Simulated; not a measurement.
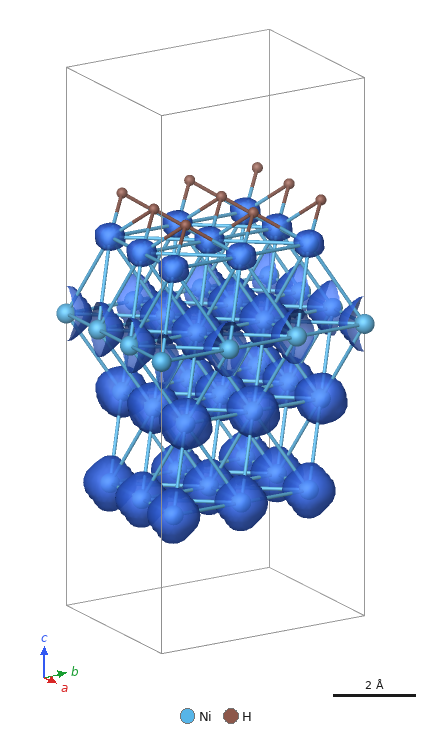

*Ni$_{4}$H (slab). Isosurface of the spin density (up minus down) at +0.15 e/Å³ (blue), seen slightly off an axis. Sticks mark near contacts.*

Spin-polarised.

These are results of DFT PBE, scalar-relativistic, plane waves, PAW, not measurements.

Core electrons are frozen (PAW), and the valence fields are smoothed inside the atomic spheres.

```yaml
crystal:
  lattice:
    - [2.48794, 0.00000, 0.00000]
    - [-1.24397, 2.15462, 0.00000]
    - [0.00000, 0.00000, 25.09418]
  atoms:
    - { symbol: Ni, position: [0.66667, 0.33333, 0.33872] }
    - { symbol: Ni, position: [0.33333, 0.66667, 0.41967] }
    - { symbol: Ni, position: [0.00000, 0.00000, 0.50012] }
    - { symbol: Ni, position: [0.66667, 0.33333, 0.58248] }
    - { symbol: H, position: [0.33333, 0.66667, 0.61642] }
```

Q: Where is the spin, and how is it ordered?

A: The largest spin moments sit on Ni: +0.7 μB (×3) in one cell of 5 atoms, with smaller moments on other sites: Ni (up to +0.12 μB): parallel main moments (a ferromagnetic arrangement) in this solution. The cell of the calculation (5 atoms) carries 2.2 μB of net spin moment.

Time and hardware: the PBE relaxation behind this (5 atoms in its input) took 2.8 min of wall time on 2 threads of Arm Neoverse N1, with a peak memory of 0.52 GiB. The command was `dft run input.yaml --threads 2 --pin off --max-ram 5120MiB --backend cpu --events-out ev --progress --plain --runs-dir out`. The host was shared, and the program was a development build.
